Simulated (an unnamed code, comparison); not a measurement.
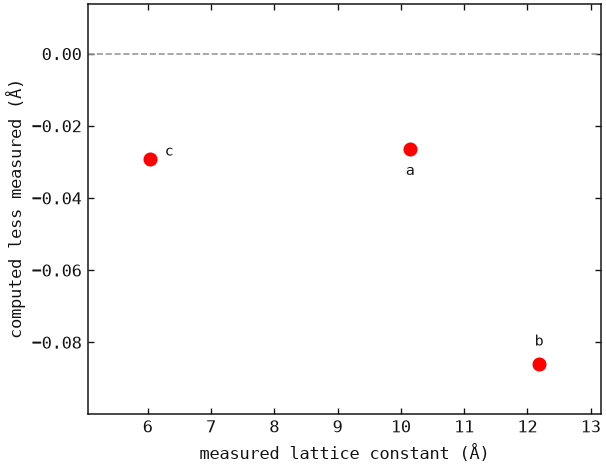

The picture above shows the comparison of calculated and measured values of the lattice constant for La₂Rh₃Ge₅ (U2Co3Si5-type orthorhombic), space group Ibam (No. 72). The deviations are plotted against the measured values.

How it was computed, with the unnamed code: density functional and related methods for the ideal system with static nuclei, beside a published experiment.

method PBEsol; wave cutoff 420 eV; k mesh 8x8x8.

The measurement: powder XRD; powder.

> How well does the calculation follow the measurement?

The mean deviation, computed less measured, is −0.05 Å and the mean absolute deviation 0.05 Å; every computed value is too low.

> Which value is missed most?

The largest miss is that of b: 12.10 computed against 12.19 Å measured.

Notes kept with the whole set of runs made for this paper; some concern runs or levels that aren't shown here:
- Cells, moduli and phonons were computed without spin-orbit coupling.
- Plain PBE (with or without D3, U or spin-orbit coupling) is not among the levels shown.
- r2SCAN is not among the levels shown.

Cost: 4 of the runs behind this (unnamed code; inputs of 20 atoms) took 8.8 s to 14 min of wall time each, on 8 threads of Intel Xeon at 2.5 GHz (Skylake/Cascade Lake) or virtual AMD Turin (Zen 5). The hosts were shared with other jobs. The unnamed code was a development build.
